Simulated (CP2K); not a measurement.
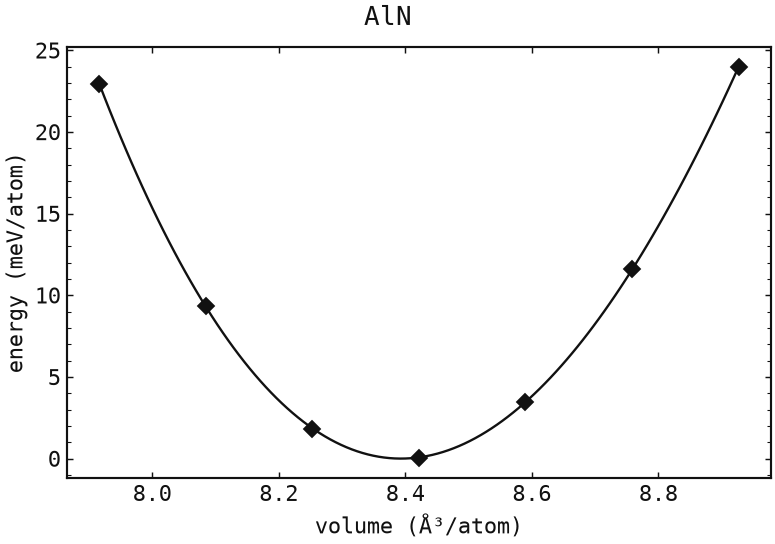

The plot gives the computed energy against volume for AlN, space group Fm-3m (No. 225).

Cell as given: a = 2.877 Å, b = 2.877 Å, c = 2.877 Å, α = 60.00°, β = 60.00°, γ = 60.00°; 2 atoms.

How it was computed, with CP2K 2026.2: DFT in Gaussian orbitals with a plane-wave density, no spin polarisation; energies at scaled volumes of the given cell, shape and fractions fixed, counted from the fit's minimum, third-order Birch-Murnaghan fit. Level: PBEsol.

| setting | value |
| --- | --- |
| k mesh | 11×11×11 |
| occupations | Fermi–Dirac |
| smearing width | 0.05 eV |
| potentials | GTH PBE with UZH TZVP basis |
| density cutoff | 6123 eV |
| program settings | ngrids 4, basis sets Al TZVP-MOLOPT-PBE-GTH-q3, basis sets N TZVP-MOLOPT-PBE-GTH-q5, cutoff ry 450 Ry, rel cutoff ry 60 Ry |

Tabulate the plotted points.

```json
{"volume (Å³/atom)": "7.9161", "energy (meV/atom)": "22.96"}
{"volume (Å³/atom)": "8.0845", "energy (meV/atom)": "9.36"}
{"volume (Å³/atom)": "8.2530", "energy (meV/atom)": "1.84"}
{"volume (Å³/atom)": "8.4214", "energy (meV/atom)": "0.04"}
{"volume (Å³/atom)": "8.5898", "energy (meV/atom)": "3.47"}
{"volume (Å³/atom)": "8.7583", "energy (meV/atom)": "11.58"}
{"volume (Å³/atom)": "8.9267", "energy (meV/atom)": "23.96"}
```

Time and hardware: the PBEsol equation of state behind this (2 atoms in its input) took 7.2 min on one thread of Intel Xeon 6975P-C (Granite Rapids). The host was shared with other jobs.
